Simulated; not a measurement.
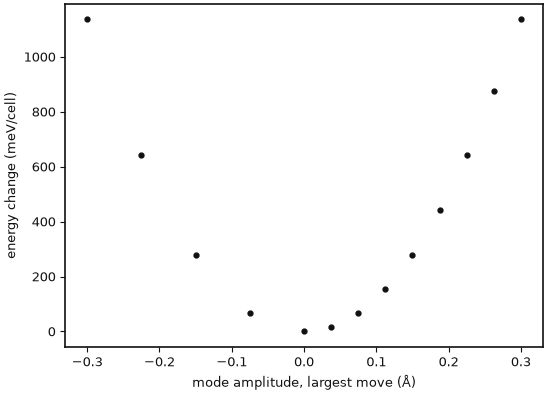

The picture above shows the energy change against mode amplitude for Rh, space group Fm-3m (No. 225).

Cell as given: a = 2.708 Å, b = 2.708 Å, c = 3.830 Å, α = 90.00°, β = 90.00°, γ = 90.00°; 2 atoms.

How it was computed, with an electronic-structure code: a normal mode of the cell frozen into a crystal at growing amplitude, by plane-wave density functional theory with PAW datasets, free energies less that of the undisturbed cell; scalar-relativistic. Level: PBE, no spin polarisation.

wave cutoff 420 eV; k mesh 22×22×16; occupations Gaussian; smearing width 0.15 eV; k shift (0, 0, 0) (mesh steps); start relaxed.

The points at mode amplitude −0.225, −0.075, 0.15 and 0.3 follow from computed ones by symmetry.

Tabulate the plotted points.

| mode amplitude, largest move (Å) | energy change (meV/cell) |
| --- | --- |
| −0.3000 | 1136.0 |
| −0.2250 | 641.6 |
| −0.1500 | 279.7 |
| −0.0750 | 68.8 |
| 0.0000 | 0.0 |
| 0.0375 | 17.1 |
| 0.0750 | 68.8 |
| 0.1125 | 155.8 |
| 0.1500 | 279.7 |
| 0.1875 | 441.9 |
| 0.2250 | 641.6 |
| 0.2625 | 874.8 |
| 0.3000 | 1136.0 |

Run times: 9 of the runs behind this (PBE single point; inputs of 2 atoms) took 13 to 29 s of wall time each (median 22 s), on 2 threads of Intel Xeon at 2.7 GHz. The hosts were shared, so the times are rough. The program was a development build.
